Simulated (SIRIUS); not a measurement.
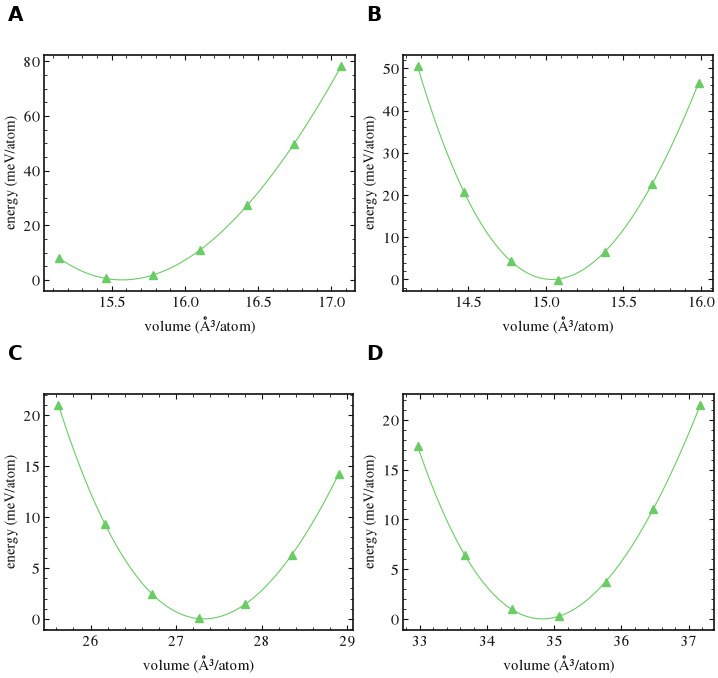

Each panel shows the energy against volume for one of these solids: Bi, R-3m (No. 166); NbP, I4_1md (No. 109); Pt, Fm-3m (No. 225); Se, P3_121 (No. 152).

Method: all-electron LAPW DFT, no spin polarisation; energies at scaled volumes of the given cell, shape and fractions fixed, counted from the fit's minimum, third-order Birch-Murnaghan fit (SIRIUS 7.12.0). Level: PBEsol.

Which panel belongs to which solid?

A is NbP (energy from 0.53 meV/atom to 78.25 meV/atom, V0 15.57 Å³/atom, B0 205 GPa); B is Pt (energy from −0.10 meV/atom to 50.56 meV/atom, V0 15.04 Å³/atom, B0 286 GPa); C is Se (energy from 0.08 meV/atom to 21.00 meV/atom, V0 27.32 Å³/atom, B0 56.1 GPa); D is Bi (energy from 0.29 meV/atom to 21.49 meV/atom, V0 34.82 Å³/atom, B0 49.9 GPa).

For Bi, limits of the calculation: spin-orbit coupling left out, heavy elements; the atomic fractions, and in a volume scan the shape, are frozen while scaling, which makes layered, chain and framework solids too stiff.

For NbP, limits of the calculation: the atomic fractions, and in a volume scan the shape, are frozen while scaling, which makes layered, chain and framework solids too stiff.

For Pt, limits of the calculation: spin-orbit coupling left out, heavy elements.

For Se, limits of the calculation: the atomic fractions, and in a volume scan the shape, are frozen while scaling, which makes layered, chain and framework solids too stiff.

Time and hardware: 4 timed runs behind this (PBEsol equation of state) took 3.7 to 28 min of wall time each, on 1 to 2 threads of various AMD EPYC and Arm Neoverse processors. The hosts were shared with other jobs.
